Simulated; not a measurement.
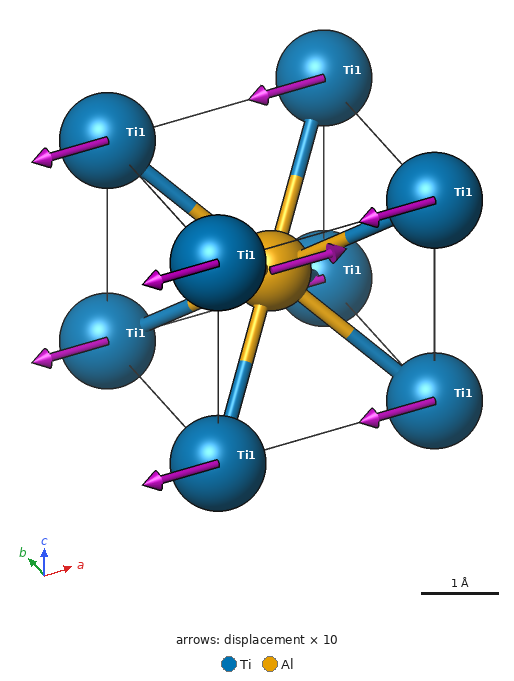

A symmetric starting cell of TiAl. The purple arrows show how the atoms are displaced, magnified 10 times. A ball-and-stick model of the cell of the calculation, seen from a free direction.

Theory: DFT PBEsol, scalar-relativistic, plane waves, PAW. Set-up: plane-wave cutoff 420 eV; k-point mesh 12 × 12 × 12; occupations gaussian; smearing width 0.1 eV; no spin polarisation.

**Describe the change and its computed effect.**

Atoms are displaced by 0.11 Å: Al 0.11 Å along +a, Ti 0.11 Å along −a. No relaxation follows. The starting cell wasn't computed here and needn't be at equilibrium, so the pressure needn't be due to the change alone. The pressure is −0.5 GPa (not all of it need come from the change, since the unchanged cell can be under pressure at this level too). The principal stresses (compression positive) are −2.1 GPa along a and 0.3 GPa across it. The largest forces, 1.4 eV/Å, act on Ti and Al; on the Ti atom it points along +a. The forces point straight back along the displacements (cosine −1.00). Among the bonded contacts that change: Al–Ti 2.753 → 2.630 to 2.889 Å. The space group (tolerance 0.01 Å) goes from Pm-3m (No. 221) to P4mm (No. 99).

Time and hardware: the PBEsol single point behind this (2 atoms in its input) needed 9.9 s (wall time) on one thread (processor not recorded). The program was a development build.
